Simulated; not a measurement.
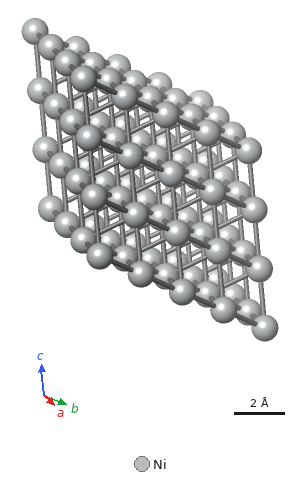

A scan of crystalline Ni (Im-3m): the cell is strained along z alone, with the atoms kept at their fractional coordinates. x, y and z are the Cartesian axes of the input. The picture shows the reference cell. A ball-and-stick model of the cell of the calculation, repeated 3 × 4 × 3 with one cell outlined, seen slightly off an axis.

Theory: DFT PBEsol, scalar-relativistic, plane waves, PAW. (plane-wave cutoff 420 eV; k-point mesh 24 × 24 × 24; occupations gaussian; smearing width 0.15 eV; collinear spin). Energies (free energies at the smearing named) are counted from the cell as listed in its source, which wasn't relaxed.

The input:
```yaml
crystal:
  lattice:
    - [-1.38371547, 1.38371547, 1.38371547]
    - [1.38371547, -1.38371547, 1.38371547]
    - [1.38371547, 1.38371547, -1.38371547]
  atoms:
    - { symbol: Ni, position: [0.0, 0.0, 0.0], spin: 0.5 }
basis:
  ecutwfc: 420
kpoints:
  mp_grid: { grid: [24, 24, 24] }
hamiltonian:
  xc: pbesol
scf:
  occupations: { method: gaussian, width: 0.15 }
output:
  forces: true
  stress: true
  eigenvalues: true
  populations: true
  write_density: true
  write_potential: true
  elf: true
  volumetric_format: npy
magnetization:
  spin_polarized: true
```

Run as
```bash
dft run input.yaml --threads 1 --pin off --max-ram 2560MiB --backend cpu --events-out ev --progress --plain --runs-dir out
```

Predict the energy profile (the strain: −0.020, −0.015, −0.010, −0.005, 0.000, 0.005, 0.010, 0.015, 0.020).

Answer.
```csv
strain,E − E(ref) (meV/atom)
−0.020,−1.50
−0.015,−1.54
−0.010,−1.30
−0.005,−0.78
0.000,0.00
0.005,1.03
0.010,2.30
0.015,3.81
0.020,5.54
```

Of the computed points the lowest is at the strain −0.015, −1.54 meV/atom. The unrelaxed reference is under a pressure of −2.7 GPa, which tilts the curve. The distortion takes the space group from Im-3m to I4/mmm. At the strain −0.02 the cell of the drawing goes a 2.397 → 2.381 Å, b 2.397 → 2.381 Å, c 2.397 → 2.381 Å, α 109.5° → 108.9°, β 109.5° → 108.9°, γ 109.5° → 110.6°.

Cost: 9 of the runs behind this (PBEsol single point) needed 21 to 47 s of wall time each (median 43 s), on one thread of Intel Xeon Platinum 8259CL (Skylake/Cascade Lake) or Intel Xeon at 2.7 GHz. The hosts were shared with other jobs. The program was a development build.
